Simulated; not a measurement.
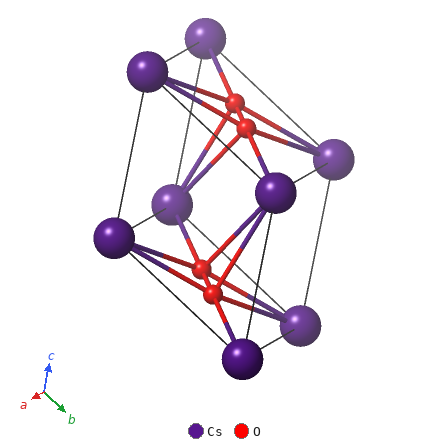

System: CsO₂, space group I4/mmm (No. 139). The picture shows the cell.

The given structure:
```yaml
crystal:
  lattice:
    - [-2.23850, 2.23850, 3.67500]
    - [2.23850, -2.23850, 3.67500]
    - [2.23850, 2.23850, -3.67500]
  atoms:
    - { symbol: Cs, position: [0.00000, 0.00000, 0.00000] }
    - { symbol: O, position: [0.41890, 0.41890, 0.00000] }
    - { symbol: O, position: [0.58110, 0.58110, 0.00000] }
```

Calculation: all atoms of one element of a crystal moved along a line, all else fixed, by plane-wave density functional theory with PAW datasets, free energies less that of the undisturbed cell, pressure positive in compression; scalar-relativistic. Level: r2SCAN, collinear spin.

wave cutoff 500 eV; k mesh 16×16×16; occupations Gaussian; smearing width 0.15 eV; k shift (0, 0, 0) (mesh steps); start as given; moved element Cs; direction (0, 0, 1) (Cartesian unit vector).

What does the calculation give for the energy change, force along the direction (sum over moved atoms) and pressure against displacement? The displacement takes the values −0.500, −0.250, 0.000, 0.375 Å.

The energy rises on both sides of the starting structure, which is therefore the lowest of these points. The energy change is 0.2349 eV/cell at displacement −0.500 Å and 0.1151 eV/cell at 0.375 Å; the lowest computed point is at displacement 0.000 Å (0.0000 eV/cell), and no other minimum shows among the points. The force along the direction (sum over moved atoms) falls from 1.23 eV/Å at displacement −0.500 Å to −0.73 eV/Å at 0.375 Å, and changes sign near 0.00 Å. The pressure goes from 8.281 GPa at displacement −0.500 Å to 7.270 GPa at 0.375 Å, not monotonically, with a low of 6.156 GPa at 0.000 Å.

```json
{"displacement (Å)": "-0.500", "energy change (eV/cell)": "0.2349", "force along the direction (sum over moved atoms) (eV/Å)": "1.23", "pressure (GPa)": "8.281"}
{"displacement (Å)": "-0.250", "energy change (eV/cell)": "0.0461", "force along the direction (sum over moved atoms) (eV/Å)": "0.40", "pressure (GPa)": "6.626"}
{"displacement (Å)": "0.000", "energy change (eV/cell)": "0.0000", "force along the direction (sum over moved atoms) (eV/Å)": "0.00", "pressure (GPa)": "6.156"}
{"displacement (Å)": "0.375", "energy change (eV/cell)": "0.1151", "force along the direction (sum over moved atoms) (eV/Å)": "-0.73", "pressure (GPa)": "7.270"}
```

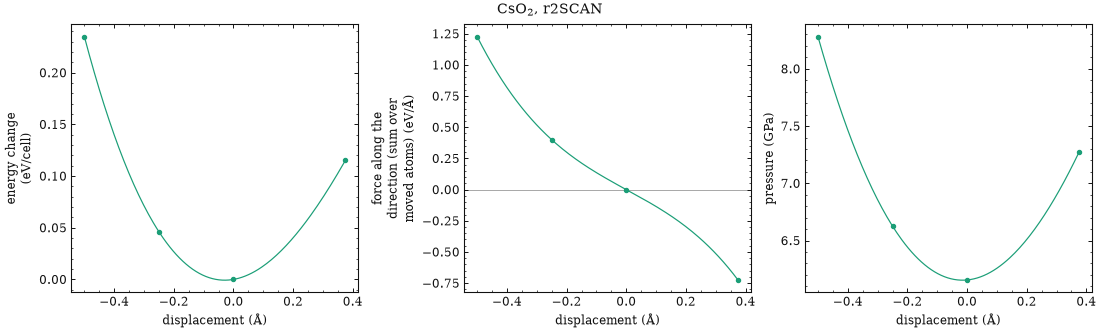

Limits of the calculation: reference crystal is not relaxed; state may not be the lowest.

Run times: 3 of the runs behind this (r2SCAN single point; inputs of 3 atoms) needed 6.2 to 6.5 min of wall time each, on one thread of Arm Neoverse V1. Launch command: `dft run input.yaml --threads 1 --pin off --max-ram 2560MiB --backend cpu --events-out ev --progress --plain --runs-dir out`. The hosts were shared, so the times are rough. The program was a development build.
